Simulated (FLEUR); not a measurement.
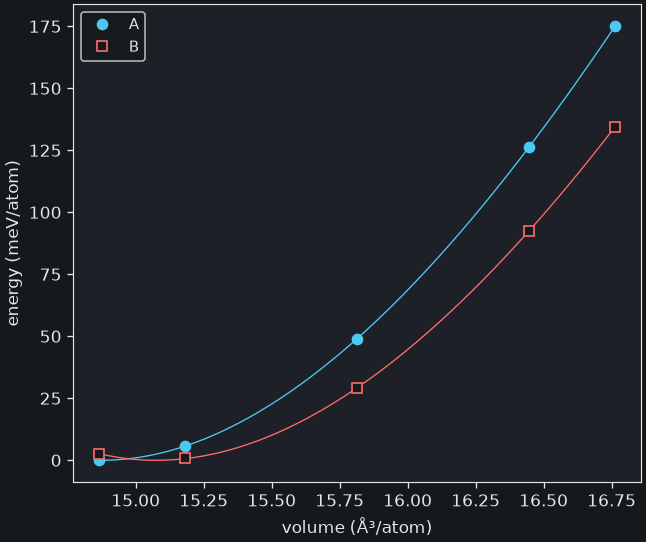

The figure compares two calculations of the energy against volume, each curve from its own zero. The first is for Pt, space group P6_3/mmc (No. 194).

The cell holds 2 atoms.

Computed with FLEUR MaX-R8.1 (later development tree): all-electron LAPW DFT, no spin polarisation; energies at scaled volumes of the given cell, shape and fractions fixed, counted from the fit's minimum, third-order Birch-Murnaghan fit. Level: LDA.

```json
{"setting": "k mesh", "value": "11×11×6"}
{"setting": "occupations", "value": "Fermi–Dirac"}
{"setting": "smearing width", "value": "0.05 eV"}
{"setting": "potentials", "value": "all electron"}
{"setting": "program settings", "value": "basis FLAPW, kmax 4.19 1/bohr"}
```

In the second, the level changes from LDA to SCAN.

Question: Which of A and B is the second calculation, and what did the change do?

Answer: B. The equilibrium volume rises from 14.87 to 15.07 Å³/atom (+1.3 %) and the bulk modulus falls from 301 to 287 GPa (−4.7 %).

For LDA, limits of the calculation: the fit and the printed pressures may not fully agree, or the minimum may lie near the end of the range; spin-orbit coupling left out, heavy elements; the atomic fractions, and in a volume scan the shape, are frozen while scaling, which makes layered, chain and framework solids too stiff.

For SCAN, limits of the calculation: spin-orbit coupling left out, heavy elements; the atomic fractions, and in a volume scan the shape, are frozen while scaling, which makes layered, chain and framework solids too stiff.

V0 and the bulk modulus come from third-order Birch–Murnaghan fits.
